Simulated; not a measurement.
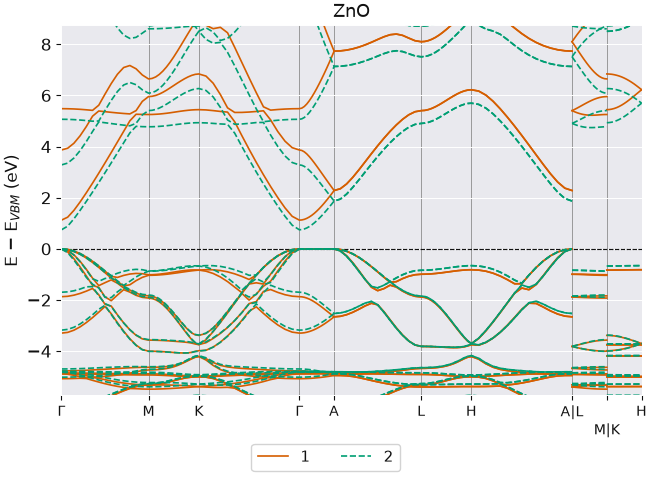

Band structures of ZnO, space group P6_3/mmc (No. 194), 4 atoms in the cell (a = 3.288 Å, c = 7.130 Å (hexagonal axes)), by two methods on the same cell. Each is counted from its own valence-band top.

Q: Which curve is which? The methods: LDA, r2SCAN.

A: 1 is r2SCAN; 2 is LDA. r2SCAN gives a gap of 1.12 eV along the path and LDA gives a gap of 0.75 eV along the path.

Settings. r2SCAN: built-in PAW, no spin polarisation, no spin-orbit coupling, 9×9×4 k mesh, 500 eV cutoff, Fermi-Dirac smearing of 0.05 eV. LDA: built-in PAW, no spin polarisation, no spin-orbit coupling, 9×9×4 k mesh, 420 eV cutoff, Fermi-Dirac smearing of 0.05 eV.

The cell is at −8 GPa in LDA and −4 GPa in r2SCAN. The PAW data sets were made with another functional. LDA, GGA and most meta-GGA functionals understate gaps. The usual form of ZnO is wurtzite.

Wall times with 4 atoms in the input: LDA band structure, 9.1 s; r2SCAN band structure, 17 s. They ran on one thread of Intel Xeon at 2.3 GHz. Each time covers all that its run computed. The hosts were shared, and the program was a development build.
